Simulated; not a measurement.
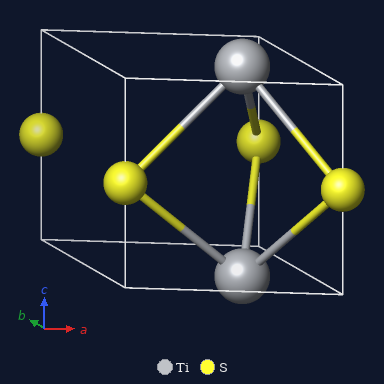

System: TiS, space group P-6m2 (No. 187). The picture shows the conventional cell.

The given structure:
```xyz
2
Lattice="3.2672 0.0000 0.0000 -1.6336 2.8295 0.0000 0.0000 0.0000 3.2171" Properties=species:S:1:pos:R:3 pbc="T T T"
Ti    1.6336    0.9432    0.0000
S     0.0000    0.0000    1.6085
```

One of the inputs:
```
crystal:
  lattice:
    - [3.2671707815, 0.0, 0.0]
    - [-1.6335853908, 2.8294528953, 0.0]
    - [0.0, 0.0, 3.21706211]
  atoms:
    - { symbol: Ti, position: [0.6666666667, 0.3333333333, 0.0] }
    - { symbol: S, position: [0.0, 0.0, 0.5] }
kpoints:
  mp_grid: { grid: [13, 13, 11] }
  band_path:
    path:
      - [0.0, 0.0, 0.0]
      - [0.5, 0.0, 0.0]
      - [0.3333333333, 0.3333333333, 0.0]
      - [0.0, 0.0, 0.0]
      - [0.0, 0.0, 0.5]
      - [0.5, 0.0, 0.5]
      - [0.3333333333, 0.3333333333, 0.5]
      - [0.0, 0.0, 0.5]
      - [0.5, 0.0, 0.5]
    npoints: 14
scf:
  occupations: { method: fermi_dirac, width: 0.05 }
hamiltonian:
  xc: pbesol
  pseudopotentials: { kind: all_electron, lapw: { basis_error: 0.00025 } }
output:
  forces: true
  stress: true
  eigenvalues: true
  populations: true
  dos: { projected: true, de: 0.2, e_range: [-14, 8] }
```

Launched with:
```bash
dft run input.yaml --threads 1 --pin off --max-ram 2048MiB --backend cpu --events-out ev --progress --plain --runs-dir out
```

Computed with an electronic-structure code: periodic Kohn-Sham DFT of a crystal at fixed atoms, scaled to the stated factor times the given cell, energy less spherical unpolarised free atoms. Level: PBEsol.

```json
{"setting": "method", "value": "all-electron LAPW"}
{"setting": "relativity", "value": "scalar"}
{"setting": "k mesh", "value": "13×13×11"}
{"setting": "occupations", "value": "Fermi–Dirac"}
{"setting": "smearing width", "value": "0.05 eV"}
{"setting": "basis error target", "value": "0.25 (meV/atom)"}
{"setting": "nucleus", "value": "Gaussian"}
```

V(given) is 14.87 Å³/atom.

Predict the energy less free atoms against V/V(given). The V/V(given) takes the values 0.941, 0.980, 1.000, 1.020, 1.060.

A third-order Birch–Murnaghan fit gives V0 = 14.32 Å³/atom, B0 = 160 GPa and B′ = 4.6. The energy less free atoms is −7.4279 eV/atom at V/V(given) 0.941 and −7.3712 eV/atom at 1.060; the lowest computed point is at V/V(given) 0.980 (−7.4298 eV/atom), and no other minimum shows among the points.

```
V/V(given)  energy less free atoms (eV/atom)
     0.941                           -7.4279
     0.980                           -7.4298
     1.000                           -7.4221
     1.020                           -7.4094
     1.060                           -7.3712
```

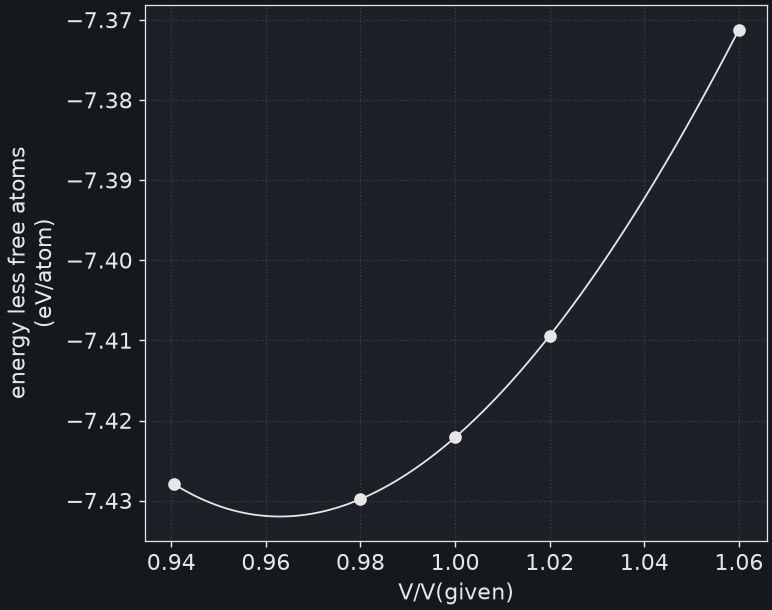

Note: the atomic fractions, and in a volume scan the shape, are frozen while scaling, which makes layered, chain and framework solids too stiff.

Cost: 5 timed runs behind this (inputs of 2 atoms) needed 20 to 27 s of wall time each (median 20 s), on one thread of Intel Xeon Platinum 8488C (Sapphire Rapids). The hosts were shared with other jobs. The program was a development build.
